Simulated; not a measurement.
TaN

The calculation's input:

```
crystal:
  lattice:
    - [2.9361543272, 0.0, 0.0]
    - [-1.4680771636, 2.5427842368, 0.0]
    - [0.0, 0.0, 2.8846185526]
  atoms:
    - { symbol: Ta, position: [0.3333333333, 0.6666666667, 0.5] }
    - { symbol: "N", position: [0.0, 0.0, 0.0] }
basis:
  ecutwfc: 500
kpoints:
  mp_grid: { grid: [24, 24, 20] }
hamiltonian:
  xc: r2scan
scf:
  occupations: { method: gaussian, width: 0.15 }
output:
  forces: true
  stress: true
  eigenvalues: true
  write_density: true
  write_potential: true
  elf: true
  volumetric_format: npy
```

Launched as:

```sh
dft run input.yaml --threads 1 --pin off --max-ram 2560MiB --backend cpu --events-out ev --progress --plain --runs-dir out
```

Below, planes, directions and counts refer to the conventional cell (a = 2.94 Å, b = 2.94 Å, c = 2.88 Å, α = 90.00°, β = 90.00°, γ = 120.00°).

Space group P-6m2.

The calculation used DFT r2SCAN, scalar-relativistic, plane waves, PAW.

Core electrons are frozen (PAW), and the valence fields are smoothed inside the atomic spheres.

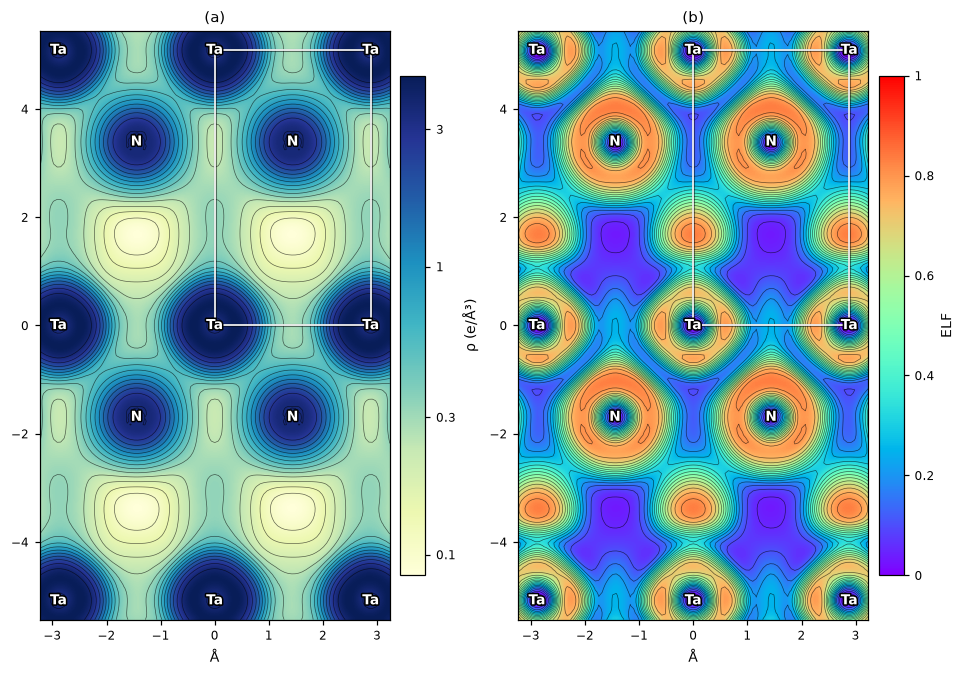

Figure 1. (a) valence charge density (pseudo); (b) electron localisation function on the (110) plane of the conventional cell.

Question: What does the map show?

Answer: Atoms in the plane: Ta and N. Ta–N (2.23 Å): the density is about 0.54 e/Å³ at the midpoint; the ELF peaks at about 0.80 in the valence shell of N, 0.7 Å from its nucleus, and is about 0.20 at the midpoint; no shared electron pair shows on this line. Ta–Ta (2.88 Å): ρ is about 0.28 e/Å³ halfway; the ELF is about 0.25 at the midpoint (no localised pair shows between them). Between the atoms the lowest density in this plane is 0.08 e/Å³. The ELF has a maximum of about 0.85 in the space between the atoms, on no atom or two-centre bond. The features right at Ta lie inside the PAW spheres, where the map follows smoothed inner orbitals and isn't to be read closely.

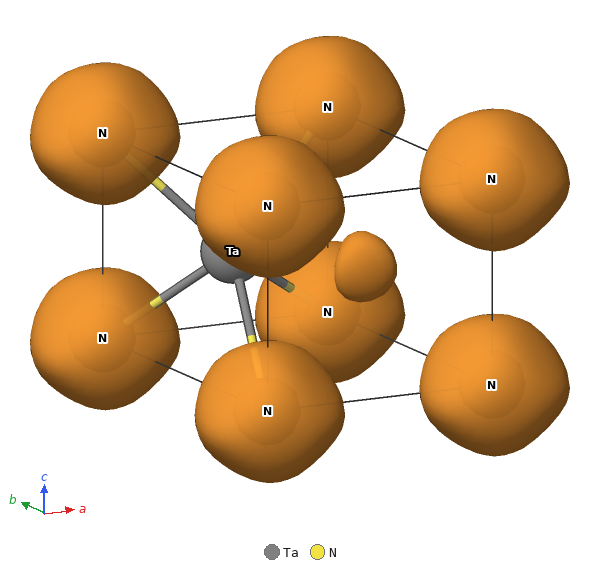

Figure 2. Isosurface of the ELF at 0.65 (orange), seen at an oblique angle. Core shells and regions of very low density are left out. Sticks mark near contacts.

Question: What do the ELF domains correspond to?

Answer: At this value the surface marks out one region wrapped around N (its valence shell) and one pocket between the atoms, centred on no nucleus (multi-centre or interstitial), counted in one cell of 2 atoms. Any copies at cell faces, edges or corners count once.

Question: Does the calculation give a band gap?

Answer: It has no gap at the Fermi level in this calculation; for some compounds with open d or f shells that is a failure of the functional, or of the magnetic order tried, and not a property.
